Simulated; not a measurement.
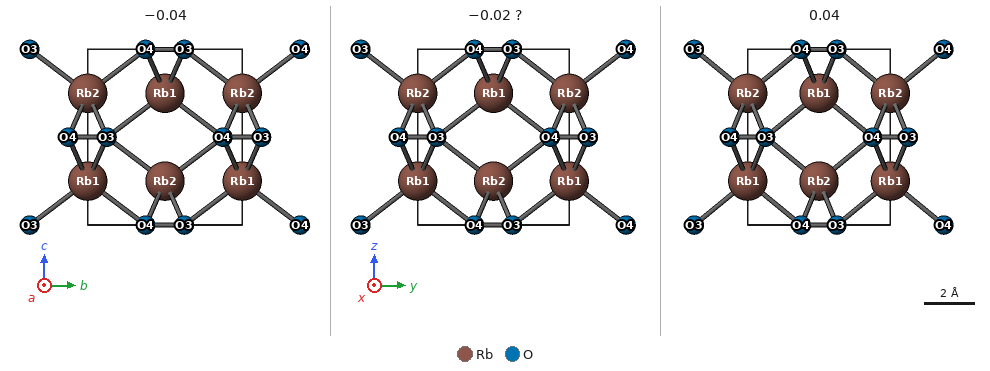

Energy scan for a crystal of RbO (Immm), in which the cell is strained along x and oppositely along y, with the atoms kept at their fractional coordinates. x, y and z are the Cartesian axes of the input. The picture is a ball-and-stick view of the conventional cell (2 times the calculation's cell), seen along the a axis. Lengths and directions refer to the drawn axes.

Method: DFT LDA, scalar-relativistic, plane waves, PAW. Settings: plane-wave cutoff 420 eV; k-point mesh 8 × 8 × 8; occupations gaussian; smearing width 0.05 eV; no spin polarisation. Energies (free energies at the smearing named) are counted from the cell as listed in its source, which wasn't relaxed.

```json
{"strain": "−0.040", "ΔE (meV/atom)": "14.6"}
{"strain": "−0.030", "ΔE (meV/atom)": "8.7"}
{"strain": "−0.020", "ΔE (meV/atom)": "?"}
{"strain": "0.000", "ΔE (meV/atom)": "0.0"}
{"strain": "0.010", "ΔE (meV/atom)": "0.2"}
{"strain": "0.030", "ΔE (meV/atom)": "6.0"}
{"strain": "0.040", "ΔE (meV/atom)": "11.6"}
```

Estimate the missing energy from the other rows, and compare with the calculation.

Answer. A straight line between the two neighbours gives 5.8 meV/atom. A cubic through the four nearest rows (−0.040, −0.030, 0.000, 0.010) gives, with Lagrange weights, (−0.3000)(14.6) + (1.0000)(8.7) + (0.5000)(0.0) + (−0.2000)(0.2) = 4.3 meV/atom. The calculation gives 4.3 meV/atom, so the cubic is right to the digits shown and the straight line 1.5 meV/atom too high, as the curve bends upwards here.

The whole profile:

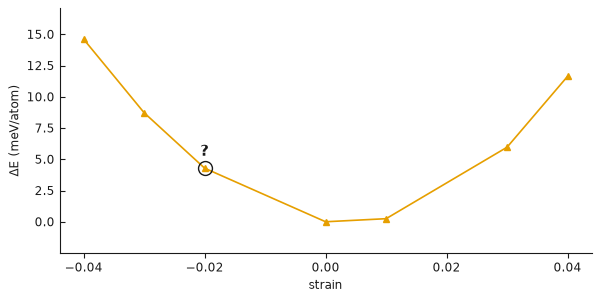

Timing: 7 of the runs behind this (LDA single point; inputs of 4 atoms) took 7.8 to 8 s of wall time each (median 7.9 s), on one thread (processor not recorded). The program was a development build.
